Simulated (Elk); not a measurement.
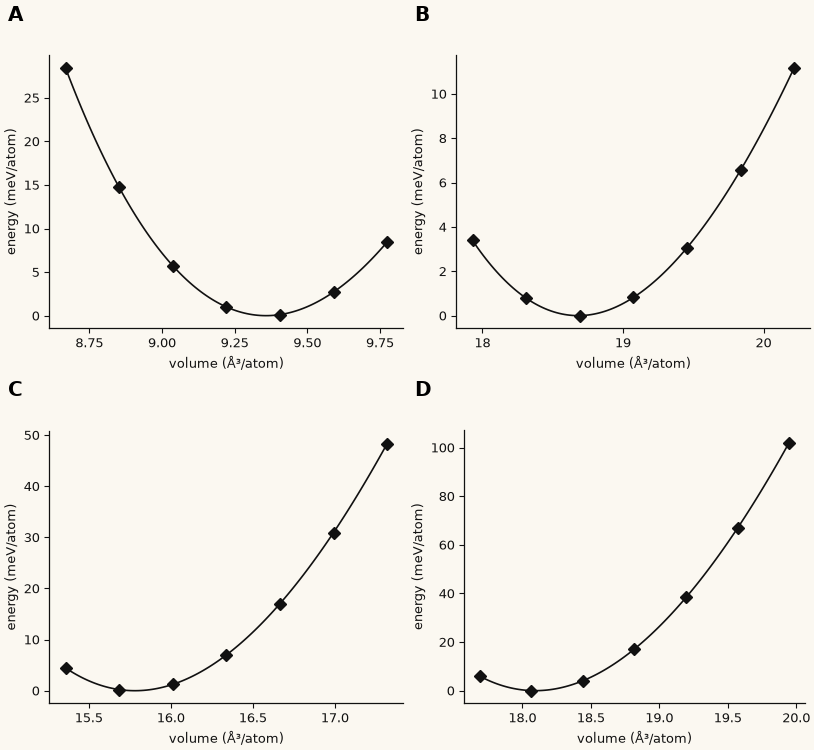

Each panel shows the energy against volume for one of these solids: KF, Fm-3m (No. 225); MgO, Fm-3m (No. 225); Ta, P6_3/mmc (No. 194); TiAl, P4/mmm (No. 123).

Method: all-electron LAPW DFT, no spin polarisation; energies at scaled volumes of the given cell, shape and fractions fixed, counted from the fit's minimum, third-order Birch-Murnaghan fit (Elk 11.2.3 (patched build)). Level: PBEsol.

Q: Which panel belongs to which solid?

A: A is MgO (energy from 0.12 meV/atom to 28.45 meV/atom, V0 9.358 Å³/atom, B0 157 GPa); B is KF (energy from 0.00 meV/atom to 11.18 meV/atom, V0 18.68 Å³/atom, B0 33.1 GPa); C is TiAl (energy from 0.22 meV/atom to 48.35 meV/atom, V0 15.78 Å³/atom, B0 120 GPa); D is Ta (energy from 0 meV/atom to 102 meV/atom, V0 18.09 Å³/atom, B0 202 GPa).

For Ta, limits of the calculation: the atomic fractions, and in a volume scan the shape, are frozen while scaling, which makes layered, chain and framework solids too stiff.

For TiAl, limits of the calculation: the atomic fractions, and in a volume scan the shape, are frozen while scaling, which makes layered, chain and framework solids too stiff.

Wall time of the runs with 2 atoms in the input: PBEsol equation of state (3 runs), 5 to 5.8 min each; PBEsol single point, 12 min. They ran on 2 threads of various Arm Neoverse and Intel Xeon processors. Launch command: `OMP_NUM_THREADS=2 elk`. Each time covers all that its run computed. The hosts were shared with other jobs, which can slow a run.
